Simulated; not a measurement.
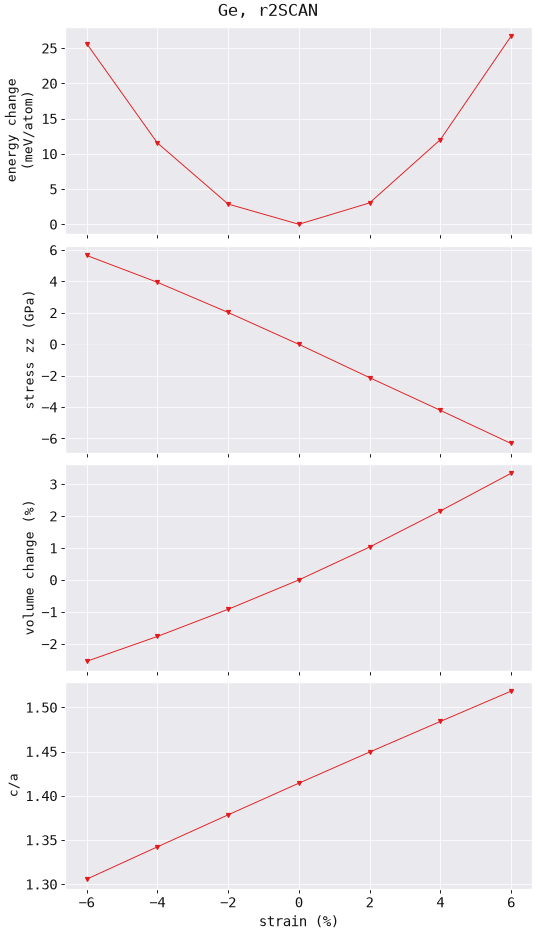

**Figure.** Energy change, stress zz, volume change and c/a against strain for Ge, space group Fd-3m (No. 227).

The energy rises on both sides of the starting structure, which is therefore the lowest of these points. The energy change is 25.66 meV/atom at strain −6 % and 26.70 meV/atom at 6 %; the lowest computed point is at strain 0 % (0.00 meV/atom), and no other minimum shows. The stress zz falls from 5.65 GPa at strain −6 % to −6.32 GPa at 6 %, and changes sign near 0 %. The volume change rises from −2.55 % at strain −6 % to 3.34 % at 6 %. The c/a rises from 1.3056 at strain −6 % to 1.5183 at 6 %.

Calculation: energy, stress and cell of a relaxed crystal along a series of strains, atoms and what the cell freedom names relaxed within the symmetry; stress is positive in compression; plane waves with PAW datasets, Γ-centred k mesh; energies extrapolated to zero smearing. Level: r2SCAN, no spin polarisation.

```tsv
setting	value
wave cutoff	500 eV
k mesh	10×10×6
occupations	Gaussian
smearing width	0.02 eV
strain kind	uniaxial along c
cell freedom	lengths a and b free, angles held
```

Cell as given: a = 4.013 Å, b = 4.013 Å, c = 5.675 Å, α = 90.00°, β = 90.00°, γ = 90.00°; 4 atoms.

Keep in mind: a crossing between the sampled k points may be missed; the gap is small or closes, and spin-orbit coupling could change it; narrow smearing for a metal.

Wall times with 4 atoms in the input: r2SCAN single point, 22 s; r2SCAN cell relaxation (6 runs), 72 s to 1.7 min each. They ran on one thread of Intel Xeon Platinum 8375C (Ice Lake). Launch command: `dft run input.yaml --threads 1 --pin off --max-ram 2560MiB --backend cpu --events-out ev --progress --plain --runs-dir out`. The times give a sense of scale, and aren't a controlled comparison. The hosts were shared, so the times are rough. The program was a development build.
